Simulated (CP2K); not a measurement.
# CH4: single-point calculation

The run: single-point calculation of CH4 (I-43m, 5 atoms in the cell). Method and program: DFT, PBE, Gaussian and plane waves, basis DZVP-MOLOPT-SR-GTH, GTH potentials (CP2K 2026.2).

The structure derives from a Materials Project entry. The geometry comes from this level: r2scan-rvv10 (a point of a series of volumes). It belongs to a series of runs on one base structure; here: volume +6%.

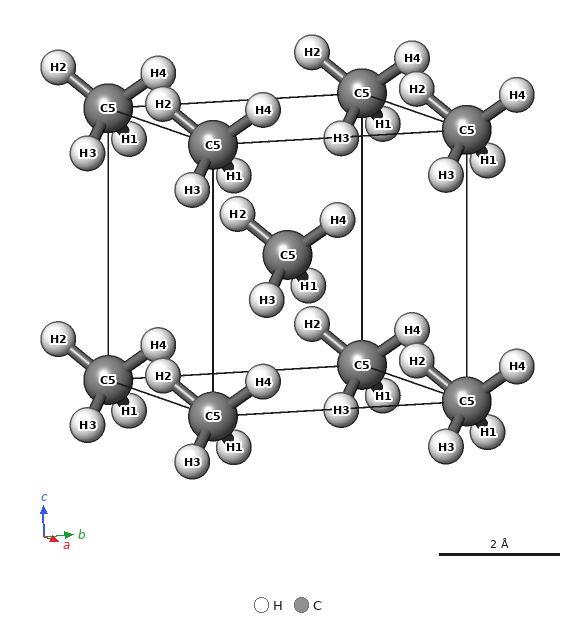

Fig. 1: The input geometry (ball-and-stick view of the cell 2 times as large as that of the calculation, set on its symmetry axes, seen slightly off an axis; atoms are numbered from 1 in the order of the input). An atom can appear more than once, as a periodic image. Near neighbours in the periodic cell (some may lie outside the picture): H has 1 C at 1.11 Å; C has 4 H at 1.11 Å.

The input
```
&GLOBAL
 PROJECT run
 RUN_TYPE ENERGY_FORCE
 PRINT_LEVEL LOW
&END GLOBAL
&FORCE_EVAL
 METHOD QS
 STRESS_TENSOR ANALYTICAL
 &DFT
  BASIS_SET_FILE_NAME BASIS_MOLOPT
  POTENTIAL_FILE_NAME GTH_POTENTIALS
  &QS
   EXTRAPOLATION USE_GUESS
  &END QS
  &MGRID
   CUTOFF 350
   REL_CUTOFF 50
  &END MGRID
  &XC
   &XC_FUNCTIONAL PBE
   &END XC_FUNCTIONAL
  &END XC
  &KPOINTS
   SCHEME MONKHORST-PACK 5 5 5
   SYMMETRY F
   FULL_GRID F
  &END KPOINTS
  &SCF
   ADDED_MOS 11
   EPS_SCF 1e-6
   MAX_SCF 80
   &DIAGONALIZATION
   &END DIAGONALIZATION
   &MIXING
    METHOD BROYDEN_MIXING
    ALPHA 0.3
   &END MIXING
   &SMEAR
    METHOD FERMI_DIRAC
    ELECTRONIC_TEMPERATURE [K] 232
   &END SMEAR
   &PRINT
    &ITERATION_INFO
    &END ITERATION_INFO
   &END PRINT
  &END SCF
 &END DFT
 &SUBSYS
  &CELL
   A 3.97829448 0.00000000 0.00000000
   B -1.32609816 3.75077201 0.00000000
   C -1.32609816 -1.87538600 3.24826384
  &END CELL
  &COORD
   SCALED
   H 0.00000000 0.00000000 0.72092765
   H 0.72092765 0.00000000 0.00000000
   H 0.00000000 0.72092765 0.00000000
   H 0.27907235 0.27907235 0.27907235
   C -0.00000000 -0.00000000 -0.00000000
  &END COORD
  &KIND H
   BASIS_SET DZVP-MOLOPT-SR-GTH
   POTENTIAL GTH-PBE
  &END KIND
  &KIND C
   BASIS_SET DZVP-MOLOPT-SR-GTH
   POTENTIAL GTH-PBE
  &END KIND
 &END SUBSYS
 &PRINT
  &STRESS_TENSOR
  &END STRESS_TENSOR
  &FORCES
  &END FORCES
 &END PRINT
&END FORCE_EVAL
```

Launch command:
```bash
cp2k.psmp -i run.inp
```

Output
```
CP2K| version string:                                       CP2K version 2026.2
 CP2K|            -lib tblite libvori libbqb
 CP2K| Input file name                                                   run.inp

 GLOBAL| Force Environment number                                              1
 GLOBAL| Cholesky decomposition library                                ScaLAPACK
 GLOBAL| Direct generalized diagonalization requested                          F
 GLOBAL| Matrix multiplication library                                 ScaLAPACK

 GENERATE|  Preliminary Number of Bonds generated:                             0
 GENERATE|  Achieved consistency in connectivity generation.

 *******************************************************************************
 *******************************************************************************
 **                                                                           **
 **     #####                         ##              ##                      **
 **    ##   ##            ##          ##              ##                      **
 **   ##     ##                       ##            ######                    **
 **   ##     ##  ##   ##  ##   #####  ##  ##   ####   ##    #####    #####    **
 **   ##     ##  ##   ##  ##  ##      ## ##   ##      ##   ##   ##  ##   ##   **
 **   ##  ## ##  ##   ##  ##  ##      ####     ###    ##   ######   ######    **
 **    ##  ###   ##   ##  ##  ##      ## ##      ##   ##   ##       ##        **
 **     #######   #####   ##   #####  ##  ##  ####    ##    #####   ##        **
 **           ##                                                    ##        **
 **                                                                           **
 **                                                ... make the atoms dance   **
 **                                                                           **
 **                      J. Chem. Phys. 152, 194103 (2020)                    **
 **                                                                           **
 *******************************************************************************

 TOTAL NUMBERS AND MAXIMUM NUMBERS

  Total number of            - Atomic kinds:                                   2
                             - Atoms:                                          5
                             - Shell sets:                                     5
                             - Shells:                                        17
                             - Primitive Cartesian functions:                 25
                             - Cartesian basis functions:                     34
                             - Spherical basis functions:                     33

  Maximum angular momentum of- Orbital basis functions:                        2
                             - Local part of the GTH pseudopotential:          2
                             - Non-local part of the GTH pseudopotential:      0

 SCF PARAMETERS         Density guess:                                    ATOMIC
                        --------------------------------------------------------
                        max_scf:                                              80
                        max_scf_history:                                       0
                        max_diis:                                              4
                        --------------------------------------------------------
                        eps_scf:                                        1.00E-06
                        eps_scf_history:                                0.00E+00
                        eps_diis:                                       1.00E-01
                        eps_eigval:                                     1.00E-05
                        --------------------------------------------------------
                        level_shift [a.u.]:                             0.000000
                        added MOs                                        11    0
                        --------------------------------------------------------
                        Mixing method:                            BROYDEN_MIXING
                                                charge density mixing in g-space
                        --------------------------------------------------------
                        Smear method:                                FERMI_DIRAC
                        Electronic temperature [K]:                        232.0
                        Electronic temperature [a.u.]:                  7.35E-04
                        Accuracy threshold:                             1.00E-10
                        --------------------------------------------------------
                        No outer SCF

 Extrapolation method: initial_guess

 Number of electrons:                                                          8
 Number of occupied orbitals:                                                  4
 Number of molecular orbitals:                                                15

 Number of orbital functions:                                                 33
 Number of independent orbital functions:                                     33

 SCF WAVEFUNCTION OPTIMIZATION

  ------------------------------------------------------------------------------
     1 NoMix/Diag. 0.30E+00    1.3     0.90990079        -7.4360152822 -7.44E+00
     2 Broy./Diag. 0.30E+00    1.8     0.07080460        -7.7274617589 -2.91E-01
     3 Broy./Diag. 0.30E+00    1.8     0.04277545        -8.0107959578 -2.83E-01
     4 Broy./Diag. 0.30E+00    1.9     0.00236462        -8.0899475842 -7.92E-02
     5 Broy./Diag. 0.30E+00    1.9     0.00089323        -8.0775455165  1.24E-02
     6 Broy./Diag. 0.30E+00    2.3     0.00004167        -8.0745982906  2.95E-03
     7 Broy./Diag. 0.30E+00    2.3     0.00002439        -8.0748514961 -2.53E-04
     8 Broy./Diag. 0.30E+00    1.3     0.00000124        -8.0748803472 -2.89E-05
     9 Broy./Diag. 0.30E+00    1.9     0.00000149        -8.0748555555  2.48E-05
    10 Broy./Diag. 0.30E+00    1.8     0.00000011        -8.0748525734  2.98E-06

  *** SCF run converged in    10 steps ***

  Electronic density on regular grids:         -7.9999999997        0.0000000003
  Core density on regular grids:                7.9999999994       -0.0000000006
  Total charge density on r-space grids:       -0.0000000003
  Total charge density g-space grids:          -0.0000000003

  Overlap energy of the core charge distribution:               0.00000072246340
  Self energy of the core charge distribution:                -18.97690376224277
  Core Hamiltonian energy:                                      6.13632771998291
  Hartree energy:                                               7.92945726980228
  Exchange-correlation energy:                                 -3.16373452344566
  Electronic entropic energy:                                  -0.00000000000000
  Fermi energy:                                                 0.04594345544716

  Total energy:                                                -8.07485257343984
  Total energy (extrapolated to T->0):                         -8.07485257343984

 ENERGY| Total FORCE_EVAL ( QS ) energy [hartree]             -8.074853288983537

 FORCES| Atomic forces [hartree/bohr]
 FORCES|   Atom     x               y               z               |f|
 FORCES|      1 -2.87139945E-03 -4.06077188E-03  7.03358376E-03   8.61429646E-03
 FORCES|      2  8.61429663E-03  3.35580177E-08  5.95279502E-08   8.61429664E-03
 FORCES|      3 -2.87140091E-03  8.12164867E-03  5.96573461E-08   8.61429744E-03
 FORCES|      4 -2.87167059E-03 -4.06115557E-03 -7.03412898E-03   8.61501289E-03
 FORCES|      5  2.78945974E-07  3.93195021E-07  6.82339481E-07   8.35464151E-07
 FORCES| Sum     1.04634315E-07  1.47975590E-07  2.56301226E-07
 FORCES| Total atomic force                                       3.13903541E-07

 STRESS| Analytical stress tensor [bar]
 STRESS|                        x                   y                   z
 STRESS|      x       -1.48195321002E+04  -1.25806766667E+00  -2.18217077128E+00
 STRESS|      y       -1.25806766667E+00  -1.48204210927E+04  -3.08643680463E+00
 STRESS|      z       -2.18217077128E+00  -3.08643680463E+00  -1.48239844214E+04
 STRESS| 1/3 Trace                                            -1.48213125381E+04
 STRESS| Determinant                                          -3.25581675479E+12

 STRESS| Eigenvectors and eigenvalues of the analytical stress tensor [bar]
 STRESS|                        1                   2                   3
 STRESS| Eigenvalues  -1.48266570042E+04  -1.48186423448E+04  -1.48186382652E+04
 STRESS|      x           0.333311600929      0.854693177680      0.397998679286
 STRESS|      y           0.471377597053     -0.516658998118      0.714749355131
 STRESS|      z           0.816520996474     -0.050626590750     -0.575091654109
```

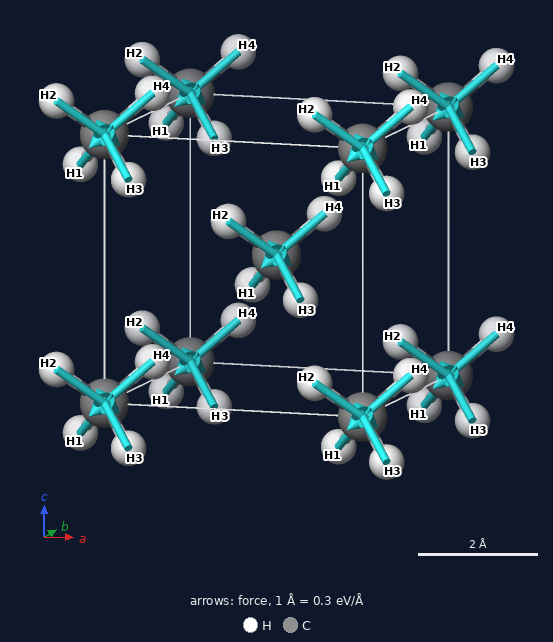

Fig. 2: Forces on the atoms as teal arrows (ball-and-stick view of the cell 2 times as large as that of the calculation, set on its symmetry axes, seen slightly off an axis; atoms are numbered from 1 in the order of the input). The largest act on all 4 H atoms (0.44 eV/Å). The geometry is not a stationary point of this energy.

Summary

| quantity | value |
| --- | --- |
| outcome | converged |
| space group (tolerance 0.01 Å) | I-43m (217) |
| free energy | −219.7279 eV |
| pressure | −1.48 GPa |
| largest force (length of the vector) | 0.443 eV/Å |
| hardware | 2 threads of Arm Neoverse V1, 112 GiB of memory available, shared host |
| wall time | 21 s (CPU time 26 s) |
| peak memory | 0.21 GiB |
